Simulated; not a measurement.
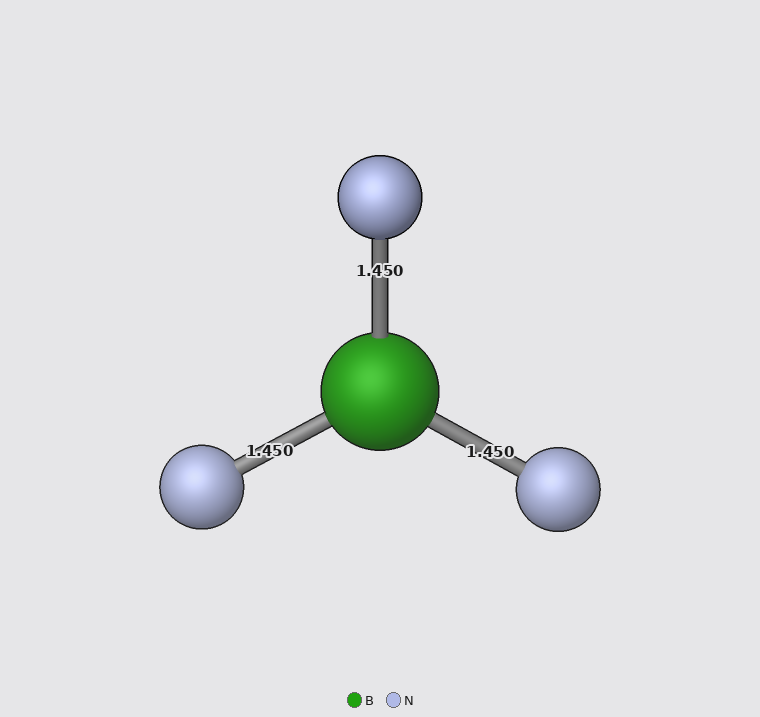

The surroundings of site B1 (at 0.333, 0.667, 0.250) in BN (P6_3/mmc), with bond lengths in Å.

Source of the atomic positions: coordinates from a relaxation with DFT PBE, scalar-relativistic, plane waves, PAW.

```
B N
1.0
     2.51218    0.00000    0.00000
    -1.25609    2.17561    0.00000
     0.00000    0.00000    8.34316
B N
2 2
Cartesian
  0.0000 1.4504 2.0858
  1.2561 0.7252 6.2574
  0.0000 1.4504 6.2574
  1.2561 0.7252 2.0858
```

Bond valence s = exp((R0 − d)/b), R0 fitted to published crystal structures with b = 0.37 Å; R0 in Å: B3+–N 1.483.

**Calculate the bond-valence sum of B1 from the bonds drawn.**

3 × 1.093 = 3.28 v.u., against a formal valence of 3: overbonded (bonds short for this ion) by 0.28.

**And over the whole structure?**

```
site              x, y, z  formal valence  bond-valence sum  difference
  B1  0.333, 0.667, 0.250              +3              3.35        0.35
  N1  0.333, 0.667, 0.750              −3              3.35        0.35
```

These sums include all anions within 5 Å. The global instability index (root mean square of the differences over all atoms) is 0.35 v.u.: above 0.2, which by the usual rule of thumb marks a strained structure, or a parameter that doesn't suit the bond. Cells relaxed with PBE tend to have slightly long bonds, which would lower such sums; a cell held at other lengths needn't follow.

A run of the PBE cell relaxation behind this (4 atoms in its input) took 11 s on 4 threads of Arm Neoverse V1, with a peak memory of 0.34 GiB. The command was `dft run input.yaml --threads 4 --pin off --max-ram 8192MiB --backend cpu --events-out ev --progress --plain --runs-dir out`. The host was shared, so the time is rough. The program was a development build.
